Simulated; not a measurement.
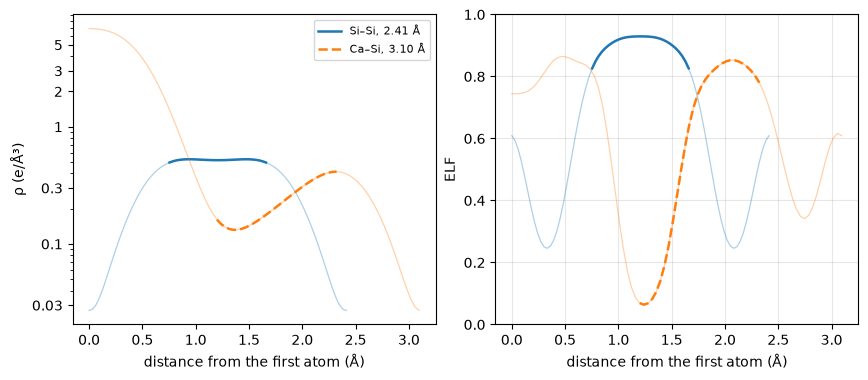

The picture shows: CaSi₂. Valence pseudo-density and electron localisation function along straight lines between neighbouring atoms. Thin, pale parts lie inside the atomic spheres.

Space group R-3m; a structure from a database of computed crystals, not necessarily the ambient phase.

All numbers below come from Kohn-Sham DFT of a periodic cell, r2SCAN0, built-in PAW.

In a PAW calculation such maps are meaningful between the atoms, not at the nuclei.

```cif
data_structure
_symmetry_space_group_name_H-M 'P 1'
_symmetry_Int_Tables_number 1
_cell_length_a 3.8383
_cell_length_b 3.8383
_cell_length_c 15.8355
_cell_angle_alpha 90.000
_cell_angle_beta 90.000
_cell_angle_gamma 120.000
_cell_volume 202.04
loop_
_atom_site_label
_atom_site_type_symbol
_atom_site_fract_x
_atom_site_fract_y
_atom_site_fract_z
_atom_site_occupancy
Ca1 Ca 0.00000 0.00000 0.00000 1
Ca2 Ca 0.66667 0.33333 0.33333 1
Ca3 Ca 0.33333 0.66667 0.66667 1
Si1 Si 0.00000 0.00000 0.19684 1
Si2 Si 0.66667 0.33333 0.53017 1
Si3 Si 0.33333 0.66667 0.86351 1
Si4 Si 0.66667 0.33333 0.13649 1
Si5 Si 0.33333 0.66667 0.46983 1
Si6 Si 0.00000 0.00000 0.80316 1
```

What can be read from the curves?

Answer. Si–Si (2.41 Å): ρ at the midpoint is about 0.52 e/Å³; the ELF peaks at about 0.95 between the atoms.
Ca–Si (3.10 Å): ρ is about 0.15 e/Å³ halfway, with its minimum of 0.13 e/Å³ about 1.4 Å from Ca; the ELF peaks at about 0.85 in the valence shell of Si, 1.0 Å from its nucleus, and is about 0.40 at the midpoint.

Timing: a run of the calculation behind this (3 atoms in its input) took 28 s on 2 threads of Intel Xeon Platinum 8259CL (Skylake/Cascade Lake), with a peak memory of 1.2 GiB. Command: `dft run input.yaml --threads 2 --pin off --max-ram 5632MiB --backend cpu --events-out ev --progress --plain --runs-dir out`. The host was shared, and the program was a development build.
